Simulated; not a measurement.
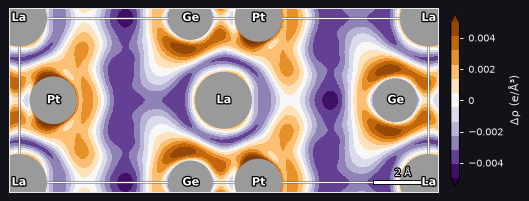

LaGePt: difference of two self-consistent densities at the same geometry, ρ(r2SCAN) − ρ(PBE), on the (110) plane of the conventional cell. Grey discs cover the cores, where the PAW densities can't be compared. Cores are masked to 1.0 Å (La), 0.8 Å (Ge) and 0.9 Å (Pt).

Space group I4_1md. Spin-orbit coupling, left out here, splits and shifts the levels of such heavy elements, by tenths of an eV up to several eV. The cell comes from a database of computed structures, not from a measurement.

Both runs: unnamed code, scalar-relativistic, plane waves and PAW, same cutoff, k-points and PAW files (made with PBE).

### How does the change of level move the electrons?

Against PBE, and outside the masked cores, the largest gain lies at the edge of the masked core of Pt, and the largest loss, 0.005 e/Å³, lies 1.7 Å from a lanthanum nucleus and 2.3 Å from a germanium one. Bader charges are La +1.55, Ge −0.27 and Pt −1.28 e with PBE and La +1.65, Ge −0.33 and Pt −1.32 e with r2SCAN. Among metals such charges hang on how the charge between the atoms is shared out. At this volume the pressure is 1 GPa with PBE and 0 GPa with r2SCAN.

Run times: of two timed runs behind this (inputs of 6 atoms), the shorter took 55 s of wall time and the longer 71 s, on 2 threads of Arm Neoverse V2. Launch command: `dft run input.yaml --threads 2 --pin off --max-ram 4096MiB --backend cpu --events-out ev --progress --plain --runs-dir out`. The hosts were shared with other jobs. The program was a development build.
